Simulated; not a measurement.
# Ti₁₄Sn: geometry relaxation (part 3 of 3)

Ti₁₄Sn (defect cell, 15 atoms in the cell); DFT PBE, scalar-relativistic, plane waves, PAW, no spin polarisation; cutoff 420 eV, 4×4×4 k-mesh, Gaussian smearing of 0.1 eV. The structure derives from an entry of the Crystallography Open Database. It belongs to a series of runs on one base structure; here: Sn after trading places with the vacancy, charge +0, atoms relaxed.

Geometry of the input (Å; fractional positions):
```
4.1120  4.1120  -4.1120
-4.1120  -4.1120  -4.1120
-4.1120  4.1120  4.1120
Sn 0.5000  0.5000  0.0000
Ti 0.7500  0.2500  0.0000
Ti 0.7500  0.7500  0.5000
Ti 0.0000  0.7500  0.2500
Ti 0.2500  0.5000  0.2500
Ti 0.5000  0.2500  0.2500
Ti 0.7500  0.0000  0.2500
Ti 0.0000  0.0000  0.0000
Ti 0.5000  0.7500  0.7500
Ti 0.7500  0.5000  0.7500
Ti 0.0000  0.5000  0.5000
Ti 0.2500  0.2500  0.5000
Ti 0.5000  0.0000  0.5000
Ti -0.0000  0.2500  0.7500
Ti 0.2500  -0.0000  0.7500
```

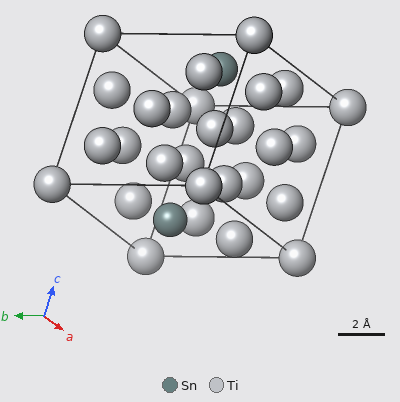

Figure 1. The geometry at step 6 of the log (spheres-only view of the cell of the calculation, seen at an oblique angle).

The program's output, continued:
```
  k-point 2: bands = ["-44.1779", "-44.1259", "-44.1026", "-44.0759", "-44.0695", "-44.0693", "-44.0675", "-44.0657", "-44.0588", "-44.0559", "-44.0325", "-43.9325", "-43.9248", "-43.9127", "-20.6481", "-20.6465", "-20.6334", "-20.5965", "-20.5939", "-20.5905", "-20.5708", "-20.5523", "-20.5380", "-20.5284", "-20.5040", "-20.4740", "-20.4362", "-20.4320", "-20.4279", "-20.4080", "-20.4077", "-20.3783", "-20.3650", "-20.3274", "-20.3187", "-20.3159", "-20.2872", "-20.2820", "-20.2502", "-20.2476", "-20.2418", "-20.2233", "-20.2104", "-20.1921", "-20.1577", "-20.1485", "-20.1465", "-20.1454", "-20.1256", "-20.0993", "-20.0838", "-20.0699", "-20.0650", "-20.0535", "-20.0174", "-19.9860", "-8.3743", "-8.3634", "-8.3557", "-8.3486", "-8.3377", "4.4859", "7.7281", "9.0894", "9.3903", "9.4539", "9.9630", "10.1741", "10.2000", "10.2294", "10.3705", "10.5209", "10.5441", "10.8367", "10.8611", "11.0585", "11.1129", "11.1978", "11.2400", "11.2732", "11.7004", "11.9176", "12.0432", "12.0473", "12.1183", "12.1953", "12.2096", "12.2414", "12.2799", "12.3147", "12.3926", "12.5178", "12.5222", "12.6421", "12.7697", "12.8342", "12.8879", "12.9058", "12.9952", "13.0688", "13.2474", "13.2605", "13.5139", "13.6574", "13.8516", "13.9035", "13.9492", "13.9629", "14.1188", "14.1225"]
  k-point 14: bands = ["-44.1563", "-44.1305", "-44.1059", "-44.1014", "-44.0832", "-44.0691", "-44.0689", "-44.0677", "-44.0531", "-44.0383", "-44.0323", "-43.9296", "-43.9192", "-43.9158", "-20.6916", "-20.6763", "-20.6719", "-20.6673", "-20.5594", "-20.5512", "-20.5378", "-20.5183", "-20.5167", "-20.4885", "-20.4849", "-20.4709", "-20.4703", "-20.4490", "-20.4374", "-20.4222", "-20.4135", "-20.3990", "-20.3545", "-20.3101", "-20.3008", "-20.2979", "-20.2823", "-20.2566", "-20.2403", "-20.2142", "-20.2061", "-20.1998", "-20.1940", "-20.1871", "-20.1735", "-20.1641", "-20.1533", "-20.1449", "-20.1231", "-20.1146", "-20.0912", "-20.0858", "-20.0818", "-20.0702", "-20.0521", "-20.0026", "-8.3743", "-8.3634", "-8.3557", "-8.3486", "-8.3377", "4.6734", "8.0233", "8.4594", "8.6527", "9.1273", "9.5206", "9.8301", "10.2165", "10.3035", "10.3080", "10.5888", "10.8209", "11.0033", "11.1425", "11.2057", "11.3829", "11.4452", "11.5627", "11.6489", "11.7204", "11.8440", "11.9034", "11.9435", "12.0684", "12.0779", "12.2049", "12.2513", "12.3196", "12.4064", "12.4804", "12.6658", "12.7391", "12.7628", "12.9813", "12.9823", "13.0898", "13.1506", "13.2588", "13.3447", "13.3709", "13.4244", "13.4740", "13.4872", "13.6705", "13.6766", "13.7677", "13.7789", "13.8793", "13.9637"]
--- Relaxed structure (10 steps of the walk, 9 accepted, 0 SCFs on fresh bases) ---
  F+E_penalty+E_count = -41018.10577118 eV   max|allowed force component| = 1.381e-2 eV/Å
  atoms:
    - { symbol: Sn, position: [0.4812567620611471, 0.5187432379388531, 0.0] }
    - { symbol: Ti, position: [0.7467836125100162, 0.253216387489984, 0.0] }
    - { symbol: Ti, position: [0.757165696973908, 0.7476240418907742, 0.5047897388646818] }
    - { symbol: Ti, position: [-0.012532144088129138, 0.7385743730372711, 0.25199268940848546] }
    - { symbol: Ti, position: [0.23009662173908307, 0.4778219067218528, 0.2566336121829535] }
    - { symbol: Ti, position: [0.5134183163712145, 0.26452483349661465, 0.25199268940848557] }
    - { symbol: Ti, position: [0.778811705461101, 0.02653699044387048, 0.2566336121829535] }
    - { symbol: Ti, position: [0.016154708510368238, -0.016154708510368238, 0.0] }
    - { symbol: Ti, position: [0.5221780932781472, 0.769903378260917, 0.7433663878170467] }
    - { symbol: Ti, position: [0.7354751665033855, 0.4865816836287855, 0.7480073105915147] }
    - { symbol: Ti, position: [0.003991093906994948, 0.5100642278553202, 0.5140553217623152] }
    - { symbol: Ti, position: [0.25237595810922603, 0.2428343030260923, 0.4952102611353183] }
    - { symbol: Ti, position: [0.48993577214467987, -0.003991093906994948, 0.48594467823768495] }
    - { symbol: Ti, position: [-0.02653699044387048, 0.22118829453889916, 0.7433663878170467] }
    - { symbol: Ti, position: [0.261425626962729, 0.012532144088129138, 0.7480073105915146] }
```

Trajectory as extended XYZ (Å, eV, eV/Å), 10 frames, from step=1 to step=10:
```
15
Lattice="4.1120 4.1120 -4.1120 -4.1120 -4.1120 -4.1120 -4.1120 4.1120 4.1120" Properties=species:S:1:pos:R:3:forces:R:3 step=1 energy=-41017.91883
Sn    0.0000    0.0000   -4.1120   -0.1896  -0.1896   0.0000
Ti    2.0560    2.0560   -4.1120    0.2664   0.2664   0.0000
Ti   -2.0560    2.0560   -4.1120   -0.1679   0.2405   0.0000
Ti   -4.1120   -2.0560   -2.0560   -0.1064   0.1938  -0.0114
Ti   -2.0560    0.0000   -2.0560   -0.2358   0.1096   0.3769
Ti    0.0000    2.0560   -2.0560   -0.1064   0.1938   0.0114
Ti    2.0560    4.1120   -2.0560   -0.2358   0.1096  -0.3769
Ti    0.0000    0.0000    0.0000   -0.1370  -0.1370   0.0000
Ti   -4.1120    2.0560   -2.0560    0.1096  -0.2358  -0.3769
Ti   -2.0560    4.1120   -2.0560    0.1938  -0.1064  -0.0114
Ti   -4.1120    0.0000    0.0000    0.2192  -0.1539   0.0000
Ti   -2.0560    2.0560    0.0000    0.2405  -0.1679   0.0000
Ti    0.0000    4.1120    0.0000   -0.1539   0.2192   0.0000
Ti   -4.1120    2.0560    2.0560    0.1096  -0.2358   0.3769
Ti   -2.0560    4.1120    2.0560    0.1938  -0.1064   0.0114
15
Lattice="4.1120 4.1120 -4.1120 -4.1120 -4.1120 -4.1120 -4.1120 4.1120 4.1120" Properties=species:S:1:pos:R:3:forces:R:3 step=2 energy=-41018.00612
Sn   -0.0927   -0.0927   -4.1120    0.1203   0.1203   0.0000
Ti    2.0982    2.0982   -4.1120   -0.2810  -0.2810   0.0000
Ti   -2.0795    2.1154   -4.1120    0.2350  -0.1205   0.0000
Ti   -4.1331   -2.0178   -2.0451   -0.0161  -0.0111   0.0691
Ti   -2.1130    0.0396   -1.9388    0.3119  -0.1228  -0.1739
Ti   -0.0210    2.0942   -2.0669   -0.0161  -0.0111  -0.0691
Ti    1.9990    4.1517   -2.1733    0.3119  -0.1228   0.1739
Ti   -0.0146   -0.0146    0.0000    0.0517   0.0517   0.0000
Ti   -4.0724    1.9990   -2.1733   -0.1228   0.3119   0.1739
Ti   -2.0178    4.0910   -2.0451   -0.0111  -0.0161   0.0691
Ti   -4.0570   -0.0257    0.0000   -0.4105   0.0809   0.0000
Ti   -1.9966    2.0326    0.0000   -0.1205   0.2350   0.0000
Ti   -0.0257    4.1671    0.0000    0.0809  -0.4105   0.0000
Ti   -4.0724    1.9990    2.1733   -0.1228   0.3119  -0.1739
Ti   -2.0178    4.0910    2.0451   -0.0111  -0.0161  -0.0691
15
Lattice="4.1120 4.1120 -4.1120 -4.1120 -4.1120 -4.1120 -4.1120 4.1120 4.1120" Properties=species:S:1:pos:R:3:forces:R:3 step=3 energy=-41018.07502
Sn   -0.0662   -0.0662   -4.1120   -0.0172  -0.0172   0.0000
Ti    2.0657    2.0657   -4.1120   -0.0409  -0.0409   0.0000
Ti   -2.0610    2.0953   -4.1120    0.0636   0.0224   0.0000
Ti   -4.1335   -2.0204   -2.0374    0.0238  -0.0399   0.0619
Ti   -2.0865    0.0271   -1.9536    0.0313   0.0128   0.0232
Ti   -0.0214    2.0917   -2.0746    0.0238  -0.0399  -0.0619
Ti    2.0255    4.1392   -2.1584    0.0313   0.0128  -0.0232
Ti   -0.0089   -0.0089    0.0000    0.0020   0.0020   0.0000
Ti   -4.0849    2.0255   -2.1584    0.0128   0.0313  -0.0232
Ti   -2.0204    4.0906   -2.0374   -0.0399   0.0238   0.0619
Ti   -4.0986   -0.0040    0.0000   -0.0672  -0.0187   0.0000
Ti   -2.0167    2.0510    0.0000    0.0224   0.0636   0.0000
Ti   -0.0040    4.1255    0.0000   -0.0187  -0.0672   0.0000
Ti   -4.0849    2.0255    2.1584    0.0128   0.0313   0.0232
Ti   -2.0204    4.0906    2.0374   -0.0399   0.0238  -0.0619
15
Lattice="4.1120 4.1120 -4.1120 -4.1120 -4.1120 -4.1120 -4.1120 4.1120 4.1120" Properties=species:S:1:pos:R:3:forces:R:3 step=4 energy=-41018.09409
Sn   -0.1142   -0.1142   -4.1120    0.0220   0.0220   0.0000
Ti    2.0352    2.0352   -4.1120    0.0055   0.0055   0.0000
Ti   -2.0332    2.1149   -4.1120    0.0041  -0.0197   0.0000
Ti   -4.1263   -2.0271   -1.9982    0.0094  -0.0429   0.0335
Ti   -2.0818    0.0305   -1.9088    0.0195   0.0460   0.0196
Ti   -0.0142    2.0849   -2.1138    0.0094  -0.0429  -0.0335
Ti    2.0302    4.1425   -2.2032    0.0195   0.0460  -0.0196
Ti    0.0127    0.0127    0.0000    0.0281   0.0281   0.0000
Ti   -4.0816    2.0302   -2.2032    0.0460   0.0195  -0.0196
Ti   -2.0271    4.0978   -1.9982   -0.0429   0.0094   0.0335
Ti   -4.1370    0.0269    0.0000   -0.0359  -0.0680   0.0000
Ti   -1.9971    2.0788    0.0000   -0.0197   0.0041   0.0000
Ti    0.0269    4.0870    0.0000   -0.0680  -0.0359   0.0000
Ti   -4.0816    2.0302    2.2032    0.0460   0.0195   0.0196
Ti   -2.0271    4.0978    1.9982   -0.0429   0.0094  -0.0335
15
Lattice="4.1120 4.1120 -4.1120 -4.1120 -4.1120 -4.1120 -4.1120 4.1120 4.1120" Properties=species:S:1:pos:R:3:forces:R:3 step=5 energy=-41018.09318 accepted=F
Sn   -0.1526   -0.1526   -4.1120    0.1651   0.1651   0.0000
Ti    2.0434    2.0434   -4.1120   -0.0632  -0.0632   0.0000
Ti   -2.0287    2.1024   -4.1120    0.0081   0.0464   0.0000
Ti   -4.1296   -2.0410   -1.9800    0.0375  -0.0058   0.0495
Ti   -2.0657    0.0401   -1.8947   -0.0976   0.0122   0.0575
Ti   -0.0176    2.0711   -2.1320    0.0375  -0.0058  -0.0495
Ti    2.0463    4.1521   -2.2174   -0.0976   0.0122  -0.0575
Ti    0.0482    0.0482    0.0000    0.0234   0.0234   0.0000
Ti   -4.0719    2.0463   -2.2174    0.0122  -0.0976  -0.0575
Ti   -2.0410    4.0945   -1.9800   -0.0058   0.0375   0.0495
Ti   -4.1509    0.0265    0.0000   -0.0130  -0.0595   0.0000
Ti   -2.0096    2.0834    0.0000    0.0464   0.0081   0.0000
Ti    0.0265    4.0731    0.0000   -0.0595  -0.0130   0.0000
Ti   -4.0719    2.0463    2.2174    0.0122  -0.0976   0.0575
Ti   -2.0410    4.0945    1.9800   -0.0058   0.0375  -0.0495
15
Lattice="4.1120 4.1120 -4.1120 -4.1120 -4.1120 -4.1120 -4.1120 4.1120 4.1120" Properties=species:S:1:pos:R:3:forces:R:3 step=6 energy=-41018.10055
Sn   -0.1208   -0.1208   -4.1120    0.0022   0.0022   0.0000
Ti    2.0347    2.0347   -4.1120    0.0048   0.0048   0.0000
Ti   -2.0286    2.1107   -4.1120   -0.0082   0.0017   0.0000
Ti   -4.1235   -2.0356   -1.9847   -0.0044  -0.0250   0.0176
Ti   -2.0769    0.0388   -1.8964   -0.0008   0.0022   0.0134
Ti   -0.0114    2.0764   -2.1273   -0.0044  -0.0250  -0.0176
Ti    2.0351    4.1508   -2.2156   -0.0008   0.0022  -0.0134
Ti    0.0316    0.0316    0.0000    0.0325   0.0325   0.0000
Ti   -4.0732    2.0351   -2.2156    0.0022  -0.0008  -0.0134
Ti   -2.0356    4.1006   -1.9847   -0.0250  -0.0044   0.0176
Ti   -4.1531    0.0157    0.0000    0.0139   0.0089   0.0000
Ti   -2.0013    2.0835    0.0000    0.0017  -0.0082   0.0000
Ti    0.0157    4.0710    0.0000    0.0089   0.0139   0.0000
Ti   -4.0732    2.0351    2.2156    0.0022  -0.0008   0.0134
Ti   -2.0356    4.1006    1.9847   -0.0250  -0.0044  -0.0176
15
Lattice="4.1120 4.1120 -4.1120 -4.1120 -4.1120 -4.1120 -4.1120 4.1120 4.1120" Properties=species:S:1:pos:R:3:forces:R:3 step=7 energy=-41018.10370
Sn   -0.1439   -0.1439   -4.1120    0.0054   0.0054   0.0000
Ti    2.0303    2.0303   -4.1120   -0.0042  -0.0042   0.0000
Ti   -2.0239    2.1128   -4.1120   -0.0292   0.0081   0.0000
Ti   -4.1258   -2.0469   -1.9597    0.0102   0.0082  -0.0134
Ti   -2.0716    0.0420   -1.8723   -0.0146  -0.0058   0.0012
Ti   -0.0138    2.0651   -2.1523    0.0102   0.0082   0.0134
Ti    2.0404    4.1540   -2.2397   -0.0146  -0.0058  -0.0012
Ti    0.0711    0.0711    0.0000    0.0306   0.0306   0.0000
Ti   -4.0700    2.0404   -2.2397   -0.0058  -0.0146  -0.0012
Ti   -2.0469    4.0982   -1.9597    0.0082   0.0102  -0.0134
Ti   -4.1701    0.0242    0.0000   -0.0068   0.0001   0.0000
Ti   -1.9992    2.0882    0.0000    0.0081  -0.0292   0.0000
Ti    0.0242    4.0540    0.0000    0.0001  -0.0068   0.0000
Ti   -4.0700    2.0404    2.2397   -0.0058  -0.0146   0.0012
Ti   -2.0469    4.0982    1.9597    0.0082   0.0102   0.0134
15
Lattice="4.1120 4.1120 -4.1120 -4.1120 -4.1120 -4.1120 -4.1120 4.1120 4.1120" Properties=species:S:1:pos:R:3:forces:R:3 step=8 energy=-41018.10503
Sn   -0.1480   -0.1480   -4.1120   -0.0102  -0.0102   0.0000
Ti    2.0247    2.0247   -4.1120    0.0264   0.0264   0.0000
Ti   -2.0279    2.1151   -4.1120   -0.0249  -0.0010   0.0000
Ti   -4.1261   -2.0476   -1.9559    0.0064  -0.0108  -0.0064
Ti   -2.0739    0.0394   -1.8635    0.0064  -0.0053   0.0009
Ti   -0.0140    2.0645   -2.1561    0.0064  -0.0108   0.0064
Ti    2.0381    4.1515   -2.2485    0.0064  -0.0053  -0.0009
Ti    0.1026    0.1026    0.0000    0.0054   0.0054   0.0000
Ti   -4.0726    2.0381   -2.2485   -0.0053   0.0064  -0.0009
Ti   -2.0476    4.0980   -1.9559   -0.0108   0.0064  -0.0064
Ti   -4.1805    0.0262    0.0000   -0.0039   0.0145   0.0000
Ti   -1.9969    2.0841    0.0000   -0.0010  -0.0249   0.0000
Ti    0.0262    4.0435    0.0000    0.0145  -0.0039   0.0000
Ti   -4.0726    2.0381    2.2485   -0.0053   0.0064   0.0009
Ti   -2.0476    4.0980    1.9559   -0.0108   0.0064   0.0064
15
Lattice="4.1120 4.1120 -4.1120 -4.1120 -4.1120 -4.1120 -4.1120 4.1120 4.1120" Properties=species:S:1:pos:R:3:forces:R:3 step=9 energy=-41018.10577
Sn   -0.1541   -0.1541   -4.1120   -0.0121  -0.0121   0.0000
Ti    2.0296    2.0296   -4.1120    0.0041   0.0041   0.0000
Ti   -2.0365    2.1149   -4.1120    0.0059   0.0047   0.0000
Ti   -4.1248   -2.0524   -1.9493   -0.0138   0.0085   0.0020
Ti   -2.0739    0.0366   -1.8557   -0.0005   0.0002  -0.0025
Ti   -0.0127    2.0597   -2.1627   -0.0138   0.0085  -0.0020
Ti    2.0381    4.1487   -2.2563   -0.0005   0.0002   0.0025
Ti    0.1329    0.1329    0.0000    0.0063   0.0063   0.0000
Ti   -4.0754    2.0381   -2.2563    0.0002  -0.0005   0.0025
Ti   -2.0524    4.0993   -1.9493    0.0085  -0.0138   0.0020
Ti   -4.1948    0.0328    0.0000    0.0089  -0.0065   0.0000
Ti   -1.9971    2.0756    0.0000    0.0047   0.0059   0.0000
Ti    0.0328    4.0293    0.0000   -0.0065   0.0089   0.0000
Ti   -4.0754    2.0381    2.2563    0.0002  -0.0005  -0.0025
Ti   -2.0524    4.0993    1.9493    0.0085  -0.0138  -0.0020
15
Lattice="4.1120 4.1120 -4.1120 -4.1120 -4.1120 -4.1120 -4.1120 4.1120 4.1120" Properties=species:S:1:pos:R:3:forces:R:3 step=10 energy=-41018.10577
Sn   -0.1541   -0.1541   -4.1120   -0.0121  -0.0121   0.0000
Ti    2.0296    2.0296   -4.1120    0.0040   0.0040   0.0000
Ti   -2.0365    2.1149   -4.1120    0.0058   0.0048   0.0000
Ti   -4.1248   -2.0524   -1.9493   -0.0138   0.0083   0.0019
Ti   -2.0739    0.0366   -1.8557   -0.0004   0.0003  -0.0025
Ti   -0.0127    2.0597   -2.1627   -0.0138   0.0083  -0.0019
Ti    2.0381    4.1487   -2.2563   -0.0004   0.0003   0.0025
Ti    0.1329    0.1329    0.0000    0.0063   0.0063   0.0000
Ti   -4.0754    2.0381   -2.2563    0.0003  -0.0004   0.0025
Ti   -2.0524    4.0993   -1.9493    0.0083  -0.0138   0.0019
Ti   -4.1948    0.0328    0.0000    0.0089  -0.0065   0.0000
Ti   -1.9971    2.0756    0.0000    0.0048   0.0058   0.0000
Ti    0.0328    4.0293    0.0000   -0.0065   0.0089   0.0000
Ti   -4.0754    2.0381    2.2563    0.0003  -0.0004  -0.0025
Ti   -2.0524    4.0993    1.9493    0.0083  -0.0138  -0.0019
```

Results in brief:

```json
{"quantity": "outcome", "value": "converged"}
{"quantity": "electrons treated", "value": "182"}
{"quantity": "free energy", "value": "−41018.1058 eV"}
{"quantity": "Fermi energy", "value": "12.538 eV"}
{"quantity": "gap on the k-point mesh", "value": "none (metallic)"}
{"quantity": "final volume", "value": "278.12 Å³"}
{"quantity": "largest force (length of the vector) at the end", "value": "0.017 eV/Å"}
{"quantity": "hardware", "value": "4 threads of Arm Neoverse V2, 24 GiB of memory available, shared host"}
{"quantity": "wall time", "value": "2.6 min (CPU time 10 min)"}
{"quantity": "peak memory", "value": "1.1 GiB"}
```
